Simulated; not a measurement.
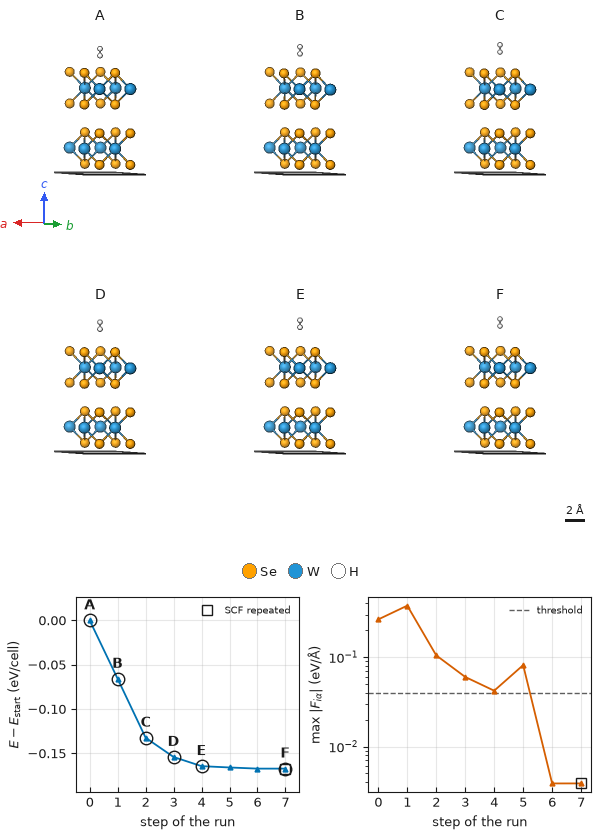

Frames of a constrained relaxation of a slab of composition HW4Se8 (cut from the P6_3/mmc phase), marked on the history of the run. A ball-and-stick model of the cell of the calculation, outlined in the plane, without the vacuum (origin shifted), seen from a free direction.

Case: 1 H2 a cell, upright, over a hollow Se-Se-Se site. The slab is the (0 0 1) face of WSe2 with H2 on it. 12 atoms are held fixed.

Level of theory: DFT PBE+D3(BJ), scalar-relativistic, plane waves, PAW. Settings: plane-wave cutoff 420 eV; k-point mesh 3 × 3 × 1; occupations gaussian; smearing width 0.05 eV; no spin polarisation; dipole correction; atoms relaxed in a fixed cell; force threshold 0.04 eV/Å; at most 100 steps.

Question: What happens along the run?

Answer: The largest moves, 0.92 Å, are those of H atoms. W and Se stay in place. The cell doesn't change. Over 6 accepted moves (7 points after the start) the energy falls by 0.167 eV per cell of the calculation. The largest force component left free by the constraints goes from 0.26 to 0.0039 eV/Å. 1 step only repeated the SCF at the same geometry. Cost: 4.1 min on 4 threads of Arm Neoverse V2, with other jobs on the host, peak memory 3 GiB. From step 0 to 1: H atoms move most (0.20 Å), energy −65.9 meV per cell of the calculation. From step 1 to 2: H atoms move most (0.20 Å), energy −66.4 meV per cell of the calculation. From step 2 to 3: H atoms move most (0.19 Å), energy −21.7 meV per cell of the calculation. From step 3 to 4: H atoms move most (0.20 Å), energy −10.3 meV per cell of the calculation. From step 4 to 7: H atoms move most (0.13 Å), energy −2.8 meV per cell of the calculation.

Limits of the set-up: the periodic images lie only 6.6 Å apart, so the values are limited by the cell's size.
